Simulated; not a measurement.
# TaNi2: one cell, many SCF starts

Aim: see which self-consistent states TaNi2 reaches from different starts at one fixed geometry, and which of them is lowest. TaNi2 is taken in the deposited crystal structure (space group I4/mmm, primitive cell doubled), 6 atoms in the cell. Source: COD entry 1522278; the sample's temperature and pressure aren't taken into account.

Program: an electronic-structure code. Level of theory: DFT PBE+U, PAW, plane waves, scalar-relativistic; U − J = 6.2 eV on Ni d. These are calculated values, not measurements.

### 1 The structure to begin with

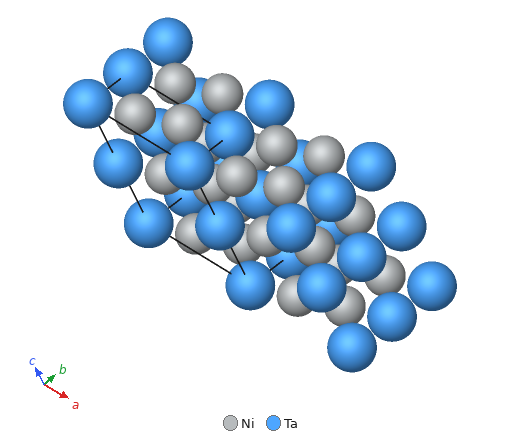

The starting structure, seen slightly off an axis (nickel light grey, tantalum blue). 2×2×1 cells are drawn. Atoms on the faces are drawn again on the opposite ones.

As a file:

```
Ni Ta
1.0
    -1.58000    1.58000    3.97500
     1.58000   -1.58000    3.97500
     3.16000    3.16000   -7.95000
Ni Ta
4 2
Direct
  0.33300 0.33300 0.00000
  0.33300 0.33300 0.50000
  0.66700 0.66700 0.00000
  0.66700 0.66700 0.50000
  0.00000 0.00000 0.00000
  0.00000 0.00000 0.50000
```

In tables a label like Ta6 counts atoms in the order of input.yaml; a structure file may count by element.

Planned first: parallel moments, plain SCF; opposed moments ++--, plain SCF; no spin polarisation; spin on, no moments given (the program may seed its own), plain SCF. What is tried next depends on their ends.

“Plain SCF” means no search for lower states. Ends within 0.2 meV/atom and 0.1 μB count as one state.

Moments by site are taken inside atomic spheres; the rest lies between them.

### 2 Parallel moments, plain SCF

Contents of input.yaml:

```yaml
crystal:
  lattice:
    - [-1.58, 1.58, 3.975]
    - [1.58, -1.58, 3.975]
    - [3.16, 3.16, -7.95]
  atoms:
    - { symbol: Ni, position: [0.333, 0.333, 0.0], spin: 2.0 }
    - { symbol: Ni, position: [0.333, 0.333, 0.5], spin: 2.0 }
    - { symbol: Ni, position: [0.667, 0.667, 0.0], spin: 2.0 }
    - { symbol: Ni, position: [0.667, 0.667, 0.5], spin: 2.0 }
    - { symbol: Ta, position: [0.0, 0.0, 0.0] }
    - { symbol: Ta, position: [0.0, 0.0, 0.5] }
magnetization:
  spin_polarized: true
hamiltonian:
  xc: pbe
  pseudopotentials: { kind: paw }
  hubbard: { sites: [{ species: Ni, l: d, u_eff: 6.2 }] }
basis:
  ecutwfc: 420
kpoints:
  mp_grid: { grid: [7, 7, 5] }
scf:
  occupations: { method: fermi_dirac, width: 0.1 }
  lower_state_search: "off"
output:
  forces: true
  stress: true
```

The program printed, shortened:

```text
Warning: crystal.symmetry: narrowed to the stabiliser of the k-point mesh — unitary ops 16 → 8; excluded 8 operations that carry a point of the 7×7×5 mesh (shift [0, 0, 0]) off the mesh (the run samples exactly the mesh kpoints.mp_grid names, as under crystal.symmetry.detect: false, and [...]
basis.fft_grid_basis auto: the FFT boxes are laid along the combinations [[1, 1, 1], [0, 1, 0], [-1, 1, 0]] of the cell's own vectors, 4.469, 4.560 and 4.469 Å long. The dense box has 30×32×30 points. Along the cell's own vectors, as sized, it would have 32×32×64, 2.28 times as many. [...]
Ni: projections on atomic orbitals take those of the free atom [Ne] 3s2 3p6 3d8 4s2, of charge +0.00 (hamiltonian.pseudopotentials.projection_atoms); the dataset's partial waves leave at most 1.6e-6 of an orbital's norm unspanned inside its sphere
Ta: projections on atomic orbitals take those of the free atom [Kr 4d10 4f14] 5s2 5p6 5d3 6s2, of charge +0.00 (hamiltonian.pseudopotentials.projection_atoms); the dataset's partial waves leave at most 6.0e-5 of an orbital's norm unspanned inside its sphere
[...]
Pseudopotentials: kind: paw
Pseudopotential: Ni, paw, valence charge 18, recommended cutoff 420 eV (normal), Ni.paw
Pseudopotential: Ta, paw, valence charge 13, recommended cutoff 420 eV (normal), Ta.paw
Functional definition: PBE
[...]
Crystal: 6 atoms, lattice volume = 79.386 Å³
Basis set: ecut = 420 eV, 1549 PW (Γ), FFT grids on a1+a2+a3, a2, −a1+a2, exchange–correlation on 60×64×60 points (8 copies of the dense FFT grid, shifted against one another)
Bands: 64, of which v1, the nominal top of the filled ones, is band 49 counted from 1 (48 counted from 0)
[...]
WARN: the starting moments were not kept: the SCF closed with an absolute magnetisation of 4.6e-6 μB, where they sum to 8 μB in size (4 sites). That is at most 0.1 of that sum. Measured as dr2_m measures the in/out step, that magnetisation stands 2.6e-12 eV from none, at or under the [...]
the last iteration of the SCF fills more bands at one k-point than at another: 48 at σ=↑ k=0 and 50 at σ=↑ k=5; 48 at σ=↓ k=0 and 50 at σ=↓ k=5 (a band counts as filled where it holds over half of its capacity, the bands of one level by their mean; [...]
SCF converged after 15 iterations
Magnetization: -0.0000 μB (49.0000 up, 49.0000 down)
Absolute magnetization: 0.0000 μB (∫|ρ↑−ρ↓|, with the PAW one-centre terms)
Spin contamination: 0.0000 ħ² per cell (⟨S²⟩ above its minimum at these occupations)
Per-site moments (μB) at R_I (Å): [(-1.7583390439962295e-7, 1.070467947471601), (-1.7583390426985684e-7, 1.070467947471601), (-1.758339044755504e-7, 1.070467947471601), (-1.7583390434737494e-7, 1.070467947471601), (-2.676187995102517e-7, 1.072139360621622), (-2.6761879951093704e-7, [...]
Free energy (F): -43213.376536 eV
[...]
E sigma→0 (E₀):  -43213.314106 eV
Entropy (-TS):   -0.124860 eV (-20.810 meV/atom)
Fermi energy:    18.279519 eV
[...]
--- Forces (eV/Å), atoms counted from 1 ---
  atom   1  Ni     0.00012512     0.00012512    -0.09018102
  atom   2  Ni     0.00012512     0.00012512    -0.09018102
  atom   3  Ni    -0.00012512    -0.00012512     0.09018102
  atom   4  Ni    -0.00012512    -0.00012512     0.09018102
  atom   5  Ta     0.00000000     0.00000000     0.00000000
  atom   6  Ta     0.00000000     0.00000000     0.00000000
[...]
--- Stress (GPa, compression-positive) ---
        1.867273      -0.120420       0.011116
       -0.120420       1.867273       0.011116
        0.011116       0.011116      -0.038800
  P = ⅓ Tr σ = 1.2319 GPa (12.319 kbar)
Occupation matrices written to <dir>
```

Run time: 30 s. Hardware: 2 threads of an x86-64 CPU, shared host; peak memory 1 GiB.

The state reached is non-magnetic, no gap on the k-mesh.

### 3 Opposed moments ++--, plain SCF

Changes to input.yaml since step 2:

```diff
@@ -8,4 +8,4 @@
     - { symbol: Ni, position: [0.333, 0.333, 0.5], spin: 2.0 }
-    - { symbol: Ni, position: [0.667, 0.667, 0.0], spin: 2.0 }
-    - { symbol: Ni, position: [0.667, 0.667, 0.5], spin: 2.0 }
+    - { symbol: Ni, position: [0.667, 0.667, 0.0], spin: -2.0 }
+    - { symbol: Ni, position: [0.667, 0.667, 0.5], spin: -2.0 }
     - { symbol: Ta, position: [0.0, 0.0, 0.0] }
```

The program printed, shortened:

```text
Warning: crystal.symmetry: narrowed to the stabiliser of the k-point mesh — unitary ops 8 → 4, anti-unitary 8 → 4; excluded 8 operations that carry a point of the 7×7×5 mesh (shift [0, 0, 0]) off the mesh (the run samples exactly the mesh kpoints.mp_grid names, as under [...]
[... 15 lines as in an earlier run ...]
Symmetry: 4 space group operations
k-points: 72 of 245 (time reversal used)
[... 6 lines as in an earlier run ...]
Starting moments: Σ|m| = 8 μB on 4 of 6 sites
[... 2 lines as in an earlier run ...]
SCF iter   1: F=—  HF=-43212.276911 eV  |F-HF|=—  |Δ(HF+E_count)|=         —  Δρ=1.76e-1 (↑1.76e-1 ↓1.76e-1)  dr2=3.21e1  dr2_m=1.56e1  M=-0.000 μB ∫|m|=2.488 μB  β_m=0.30  ethr=3.10e-3  ⟨swp⟩=5.0  Hψ=28200  notcnv=0  defer=367
[...]
[... 1 line as in an earlier run ...]
[...]
spin-set hold released at iteration 2 (the charge has settled, or the pull on large starting moments outlasts its swing): the magnetisation degrees of freedom join the quasi-Newton model from the next iteration; the mixer history was flushed
[...]
SCF iter  15: F=-43213.376536 eV  HF=-43213.376536 eV  |F-HF|=1.38e-8  |Δ(HF+E_count)|=   2.02e-9  Δρ=2.43e-6 (↑2.35e-6 ↓2.43e-6)  dr2=1.35e-8  dr2_m=5.29e-11  M=-0.000 μB ∫|m|=0.000 μB  ethr=3.74e-12  ⟨swp⟩=1.3  Hψ=23456  notcnv=0
WARN: the starting moments were not kept: the SCF closed with an absolute magnetisation of 1.6e-5 μB, where they sum to 8 μB in size (4 sites). That is at most 0.1 of that sum. Measured as dr2_m measures the in/out step, that magnetisation stands 6.7e-11 eV from none, at or under the [...]
[... 1 line as in an earlier run ...]
[...]
SCF converged after 15 iterations
Magnetization: -0.0000 μB (49.0000 up, 49.0000 down)
Absolute magnetization: 0.0000 μB (∫|ρ↑−ρ↓|, with the PAW one-centre terms)
Spin contamination: 0.0000 ħ² per cell (⟨S²⟩ above its minimum at these occupations)
Per-site moments (μB) at R_I (Å): [(-7.212154128973327e-7, 1.070467947471601), (-7.212154128690774e-7, 1.070467947471601), (-2.2676223849141506e-6, 1.070467947471601), (-2.267622385006372e-6, 1.070467947471601), (-1.115148810420159e-6, 1.072139360621622), (-1.1151488104576004e-6, [...]
Free energy (F): -43213.376536 eV
[...]
E sigma→0 (E₀):  -43213.314106 eV
Entropy (-TS):   -0.124860 eV (-20.810 meV/atom)
Fermi energy:    18.279522 eV
[... 30 lines left out: energy terms, forces, stress ...]
Occupation matrices written to <dir>
```

It took 47 s on 2 threads of an x86-64 CPU, shared host; peak memory 0.95 GiB.

Nothing new: the 15 iterations lead to the state found in step 2 (non-magnetic).

### 4 No spin polarisation

Contents of input.yaml:

```yaml
crystal:
  lattice:
    - [-1.58, 1.58, 3.975]
    - [1.58, -1.58, 3.975]
    - [3.16, 3.16, -7.95]
  atoms:
    - { symbol: Ni, position: [0.333, 0.333, 0.0] }
    - { symbol: Ni, position: [0.333, 0.333, 0.5] }
    - { symbol: Ni, position: [0.667, 0.667, 0.0] }
    - { symbol: Ni, position: [0.667, 0.667, 0.5] }
    - { symbol: Ta, position: [0.0, 0.0, 0.0] }
    - { symbol: Ta, position: [0.0, 0.0, 0.5] }
hamiltonian:
  xc: pbe
  pseudopotentials: { kind: paw }
  hubbard: { sites: [{ species: Ni, l: d, u_eff: 6.2 }] }
basis:
  ecutwfc: 420
kpoints:
  mp_grid: { grid: [7, 7, 5] }
scf:
  occupations: { method: fermi_dirac, width: 0.1 }
  lower_state_search: "off"
output:
  forces: true
  stress: true
```

The program printed, shortened:

```text
[... 15 lines as in an earlier run ...]
Bands: 59, of which v1, the nominal top of the filled ones, is band 49 counted from 1 (48 counted from 0)
[... 7 lines as in an earlier run ...]
[...]
[... 2 lines as in an earlier run ...]
SCF iter   1: F=—  HF=-43214.442358 eV  |F-HF|=—  |Δ(HF+E_count)|=         —  Δρ=1.44e-1  dr2=1.72e1  ethr=3.10e-3  ⟨swp⟩=5.4  Hψ=12506  notcnv=0  defer=1
[...]
SCF iter   9: F=-43213.376536 eV  HF=-43213.376536 eV  |F-HF|=4.36e-8  |Δ(HF+E_count)|=   5.02e-7  Δρ=1.15e-5  dr2=8.11e-8  ethr=1.02e-10  ⟨swp⟩=4.0  Hψ=19178  notcnv=0
the last iteration of the SCF fills more bands at one k-point than at another: 48 at k=0 and 50 at k=5 (a band counts as filled where it holds over half of its capacity, the bands of one level by their mean; [...]
SCF converged after 9 iterations
Free energy (F): -43213.376536 eV
[...]
E sigma→0 (E₀):  -43213.314106 eV
Entropy (-TS):   -0.124859 eV (-20.810 meV/atom)
Fermi energy:    18.279541 eV
[... 30 lines left out: energy terms, forces, stress ...]
Occupation matrices written to <dir>
```

It took 12 s on 2 threads of an x86-64 CPU, shared host; peak memory 0.82 GiB.

The run ends in the same state as step 2 (non-magnetic); it took 9 iterations.

### 5 Spin on, no moments given (the program may seed its own), plain SCF

Changes to input.yaml since step 4:

```diff
@@ -26 +26,3 @@
   stress: true
+magnetization:
+  spin_polarized: true
```

The program printed, shortened:

```text
Warning: crystal.symmetry: narrowed to the stabiliser of the k-point mesh — unitary ops 16 → 8, anti-unitary 16 → 8; excluded 16 operations that carry a point of the 7×7×5 mesh (shift [0, 0, 0]) off the mesh (the run samples exactly the mesh kpoints.mp_grid names, as under [...]
[... 3 lines as in an earlier run ...]
band count auto-derived: 62 (N_el = 98.0; filled up to band 49; 59 by the electrons, moments and atoms)
[... 11 lines as in an earlier run ...]
Bands: 62, of which v1, the nominal top of the filled ones, is band 49 counted from 1 (48 counted from 0)
[... 10 lines as in an earlier run ...]
SCF iter   1: F=—  HF=-43214.442182 eV  |F-HF|=—  |Δ(HF+E_count)|=         —  Δρ=7.18e-2 (↑7.18e-2 ↓7.18e-2)  dr2=1.72e1  dr2_m=0.00e0  M=0.000 μB ∫|m|=0.000 μB  β_m=0.30  ethr=3.10e-3  ⟨swp⟩=5.1  Hψ=13586  notcnv=0  defer=112
[...]
[... 1 line as in an earlier run ...]
[...]
SCF iter  15: F=-43213.376536 eV  HF=-43213.376536 eV  |F-HF|=2.24e-8  |Δ(HF+E_count)|=   5.66e-7  Δρ=6.51e-6 (↑6.51e-6 ↓6.51e-6)  dr2=8.57e-8  dr2_m=0.00e0  M=0.000 μB ∫|m|=0.000 μB  ethr=1.02e-10  ⟨swp⟩=3.2  Hψ=16869  notcnv=0
[... 1 line as in an earlier run ...]
[...]
this state was not tested for a lower state beside it, because too few of the mixer's solves of this state at the end of the SCF gave a reading for the test (the SCF was short, the solves that were read can be of a state that the SCF has left, the mixer's history had been emptied shortly [...]
SCF converged after 15 iterations
Magnetization: 0.0000 μB (49.0000 up, 49.0000 down)
Absolute magnetization: 0.0000 μB (∫|ρ↑−ρ↓|)
Spin contamination: 0.0000 ħ² per cell (⟨S²⟩ above its minimum at these occupations)
Per-site moments (μB) at R_I (Å): [(0.0, 1.070467947471601), (0.0, 1.070467947471601), (0.0, 1.070467947471601), (0.0, 1.070467947471601), (0.0, 1.072139360621622), (0.0, 1.072139360621622)]
Free energy (F): -43213.376536 eV
[...]
E sigma→0 (E₀):  -43213.314106 eV
Entropy (-TS):   -0.124859 eV (-20.810 meV/atom)
Fermi energy:    18.279538 eV
[... 30 lines left out: energy terms, forces, stress ...]
Occupation matrices written to <dir>
```

Run time: 20 s. Hardware: 2 threads of an x86-64 CPU, shared host; peak memory 0.99 GiB.

The run ends in the same state as step 2 (non-magnetic); it took 15 iterations.

### 6 Parallel moments scaled by 1.5, plain SCF

Contents of input.yaml:

```yaml
crystal:
  lattice:
    - [-1.58, 1.58, 3.975]
    - [1.58, -1.58, 3.975]
    - [3.16, 3.16, -7.95]
  atoms:
    - { symbol: Ni, position: [0.333, 0.333, 0.0], spin: 3.0 }
    - { symbol: Ni, position: [0.333, 0.333, 0.5], spin: 3.0 }
    - { symbol: Ni, position: [0.667, 0.667, 0.0], spin: 3.0 }
    - { symbol: Ni, position: [0.667, 0.667, 0.5], spin: 3.0 }
    - { symbol: Ta, position: [0.0, 0.0, 0.0] }
    - { symbol: Ta, position: [0.0, 0.0, 0.5] }
magnetization:
  spin_polarized: true
hamiltonian:
  xc: pbe
  pseudopotentials: { kind: paw }
  hubbard: { sites: [{ species: Ni, l: d, u_eff: 6.2 }] }
basis:
  ecutwfc: 420
kpoints:
  mp_grid: { grid: [7, 7, 5] }
scf:
  occupations: { method: fermi_dirac, width: 0.1 }
  lower_state_search: "off"
output:
  forces: true
  stress: true
```

The program printed, shortened:

```text
[... 15 lines as in an earlier run ...]
Bands: 66, of which v1, the nominal top of the filled ones, is band 49 counted from 1 (48 counted from 0)
[... 8 lines as in an earlier run ...]
Starting moments: Σ|m| = 12 μB on 4 of 6 sites
[... 2 lines as in an earlier run ...]
SCF iter   1: F=—  HF=-43204.207233 eV  |F-HF|=—  |Δ(HF+E_count)|=         —  Δρ=2.85e-1 (↑1.54e-1 ↓2.85e-1)  dr2=1.97e1  dr2_m=3.40e1  M=1.916 μB ∫|m|=3.950 μB  β_m=0.30  ethr=3.10e-3  ⟨swp⟩=5.3  Hψ=29521  notcnv=0  defer=159
[...]
[... 1 line as in an earlier run ...]
[...]
spin-set hold released at iteration 10 (site moments contracting): the magnetisation degrees of freedom join the quasi-Newton model from the next iteration; the mixer history was flushed
[...]
SCF iter  21: F=-43213.376536 eV  HF=-43213.376536 eV  |F-HF|=9.75e-10  |Δ(HF+E_count)|=   2.76e-9  Δρ=8.44e-7 (↑8.44e-7 ↓4.75e-7)  dr2=1.22e-9  dr2_m=4.20e-11  M=-0.000 μB ∫|m|=0.000 μB  ethr=1.07e-11  ⟨swp⟩=1.3  Hψ=22829  notcnv=0
WARN: the starting moments were not kept: the SCF closed with an absolute magnetisation of 1.4e-5 μB, where they sum to 12 μB in size (4 sites). That is at most 0.1 of that sum. Measured as dr2_m measures the in/out step, that magnetisation stands 6.9e-11 eV from none, at or under the [...]
[... 1 line as in an earlier run ...]
[...]
SCF converged after 21 iterations
Magnetization: -0.0000 μB (49.0000 up, 49.0000 down)
Absolute magnetization: 0.0000 μB (∫|ρ↑−ρ↓|, with the PAW one-centre terms)
Spin contamination: 0.0000 ħ² per cell (⟨S²⟩ above its minimum at these occupations)
Per-site moments (μB) at R_I (Å): [(-2.2846077516875904e-6, 1.070467947471601), (-2.2846077516829245e-6, 1.070467947471601), (-2.2846077517319262e-6, 1.070467947471601), (-2.2846077516208345e-6, 1.070467947471601), (3.4568938790401224e-7, 1.072139360621622), (3.4568938782220267e-7, [...]
Free energy (F): -43213.376536 eV
[...]
E sigma→0 (E₀):  -43213.314106 eV
Entropy (-TS):   -0.124860 eV (-20.810 meV/atom)
Fermi energy:    18.279519 eV
[... 30 lines left out: energy terms, forces, stress ...]
Occupation matrices written to <dir>
```

Run time: 33 s. Hardware: 2 threads of an x86-64 CPU, shared host; peak memory 1.1 GiB.

Nothing new: the 21 iterations lead to the state found in step 2 (non-magnetic).

### 7 The runs side by side

| step | iterations | state | moments of Ni1 Ni2 Ni3 Ni4 (μB) | total (μB) | gap (eV) | pressure (GPa) | above lowest (meV/atom) |
| --- | --- | --- | --- | --- | --- | --- | --- |
| 2 | 15 | 1 | 0.00 0.00 0.00 0.00 | 0.00 | none | 1.2 | 0.0 |
| 3 | 15 | 1 | 0.00 0.00 0.00 0.00 | 0.00 | none | 1.2 | 0.0 |
| 4 | 9 | 1 | 0.00 0.00 0.00 0.00 | 0.00 | none | 1.2 | 0.0 |
| 5 | 15 | 1 | 0.00 0.00 0.00 0.00 | 0.00 | none | 1.2 | 0.0 |
| 6 | 21 | 1 | 0.00 0.00 0.00 0.00 | 0.00 | none | 1.2 | 0.0 |

States are numbered from the lowest. Starts by step: 2 parallel moments, plain SCF; 3 opposed moments ++--, plain SCF; 4 no spin polarisation; 5 spin on, no moments given (the program may seed its own), plain SCF; 6 parallel moments scaled by 1.5, plain SCF.

The 5 runs of this session took 2.4 min in all, from 12 s to 47 s each.

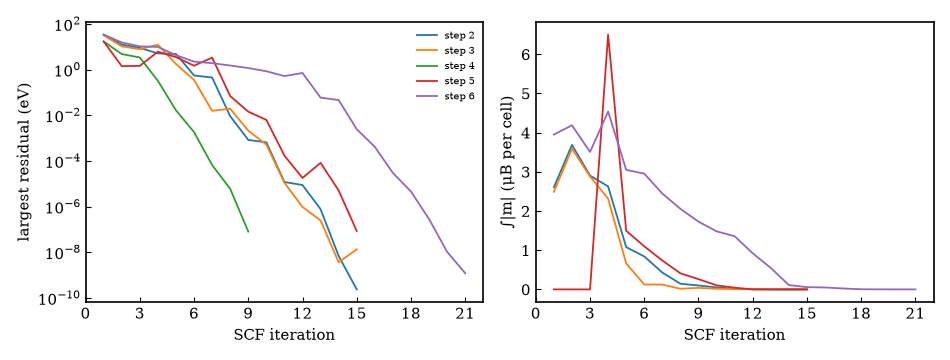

Residual and absolute moment along the iterations.

### 8 Outcome

```
         quantity                    value
  distinct states  1 from 5 converged runs
     lowest state             non-magnetic
     total moment         0.00 μB per cell
gap on the k-mesh                     none
         pressure                  1.2 GPa
    largest force               0.090 eV/Å
```

**Reading.** 5 runs converged, all to one state. Spin polarisation gains nothing here: every starting moment dies out. These are lowest states among those tried, not proven ground states. The mesh has less symmetry than the lattice, which lowers the symmetry of the run.
